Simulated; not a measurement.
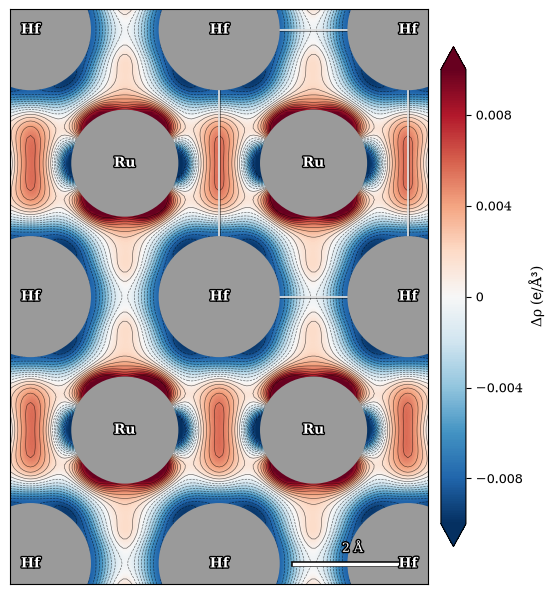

HfRu: difference of two self-consistent densities at the same geometry, ρ(r2SCAN) − ρ(PBE), on the (110) plane of the conventional cell. Grey discs cover the cores, where the PAW densities can't be compared. Cores are masked to 1.0 Å (Hf) and 0.9 Å (Ru).

Space group Pm-3m.

Both runs: unnamed code, scalar-relativistic, plane waves and PAW, same cutoff, k-points and PAW files (made with PBE).

```
Hf Ru
1.0
     3.23300    0.00000    0.00000
     0.00000    3.23300    0.00000
     0.00000    0.00000    3.23300
Hf Ru
1 1
Direct
  0.00000 0.00000 0.00000
  0.50000 0.50000 0.50000
```

What differs between the two levels of theory?

Against PBE, and outside the masked cores, the largest gain lies at the edge of the masked core of Ru, and the largest loss lies at the edge of the masked core of Ru. Bader charges are Hf +1.43 and Ru −1.43 e with PBE and Hf +1.57 and Ru −1.57 e with r2SCAN. Among metals such charges hang on how the charge between the atoms is shared out. At this volume the pressure is 3 GPa with PBE and −1 GPa with r2SCAN.

Of two timed runs behind this (inputs of 2 atoms), the shorter needed 5.8 s of wall time and the longer 6.9 s, on 2 threads of Arm Neoverse V2. Launch command: `dft run input.yaml --threads 2 --pin off --max-ram 5120MiB --backend cpu --events-out ev --progress --plain --runs-dir out`. The hosts were shared with other jobs. The program was a development build.
